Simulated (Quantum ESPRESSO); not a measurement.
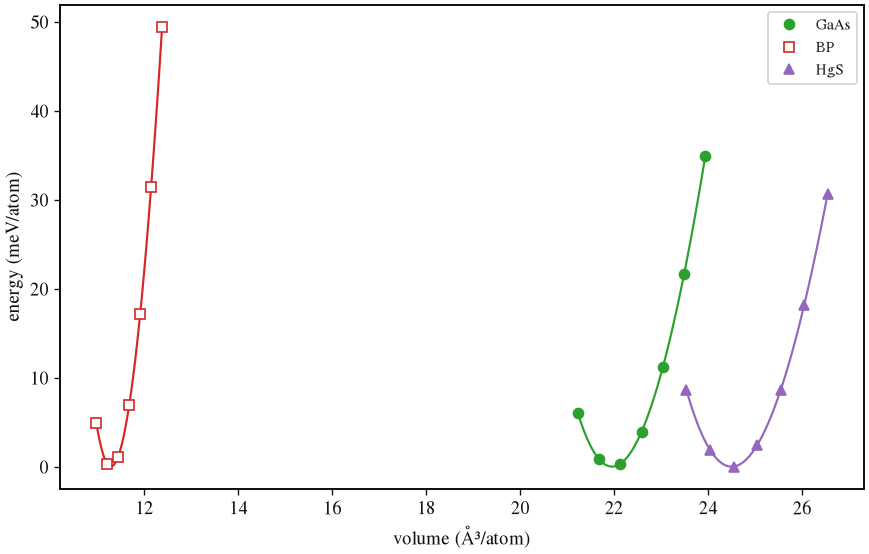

The plot gives the computed energy against volume, with one curve for each compound, for BP, GaAs and HgS (all in space group F-43m (No. 216)).

Method: plane-wave DFT, no spin polarisation; energies at scaled volumes of the given cell, shape and fractions fixed, counted from the fit's minimum, third-order Birch-Murnaghan fit (Quantum ESPRESSO 7.5). Level: LDA.

- occupations: Fermi–Dirac
- smearing width: 0.05 eV
- potentials: PseudoDojo 0.4.1 SR LDA standard

Settings that differ: GaAs: density cutoff 4350 eV, wave cutoff 1090 eV, k mesh 8×8×8; BP: density cutoff 4140 eV, wave cutoff 1030 eV, k mesh 10×10×10; HgS: density cutoff 3270 eV, wave cutoff 816 eV, k mesh 8×8×8.

> Order the curves by fitted equilibrium volume, smallest first.

BP 11.294, GaAs 21.962, HgS 24.507 Å³/atom.

> Order the curves by fitted bulk modulus, smallest first.

HgS 67.5, GaAs 74.4, BP 174.7 GPa.

Note: spin-orbit coupling left out, heavy elements (HgS).

Cost: 3 timed runs behind this (LDA equation of state; inputs of 2 atoms) took 67 s to 5.6 min of wall time each, on one thread of various AMD EPYC, Arm Neoverse and Intel Xeon processors. Launch command: `OMP_NUM_THREADS=1 pw.x -in pw.in > pw.out`. The hosts were shared with other jobs.
